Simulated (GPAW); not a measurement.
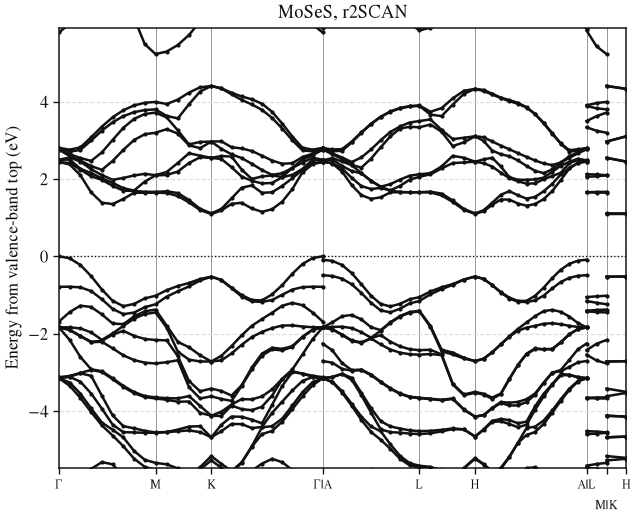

Band structure. Energies are counted from the top of the valence band.

What lattice type does the k path imply?

A hexagonal (primitive) lattice: the path Γ–M–K–Γ|A–L–H–A|L–M|K–H runs through the special points of its Brillouin zone.

Structure: MoSeS, space group P-3m1, 6 atoms in the cell; a = 3.253 Å, c = 13.617 Å (hexagonal axes).

Computed with GPAW: r2SCAN, GPAW PAW data sets (gpaw-data 1.2.1), no spin polarisation, no spin-orbit coupling, 6×6×2 k mesh, 600 eV cutoff, Fermi-Dirac smearing of 0.05 eV.

Read off the fundamental gap and say whether it is direct.

The material is gapped. The gap along this path is 1.09 eV and indirect, from the valence-band top at Γ to the conduction-band bottom at K; the smallest direct gap is 1.62 eV, at H.

What are the direct gaps at Γ, K and M?

The direct gaps are 2.44 eV at Γ, 1.62 eV at K and 2.67 eV at M.

The PAW data sets were made with another functional. Spin-orbit coupling is left out, which matters for Mo and Se. LDA, GGA and most meta-GGA functionals understate gaps. The cell comes from a database of computed structures, and whether it is the stable form of this composition wasn't checked.

The r2SCAN band structure behind this (6 atoms in its input) needed 7.7 min of wall time on one thread of Arm Neoverse V2. The host was shared, so the time is rough.
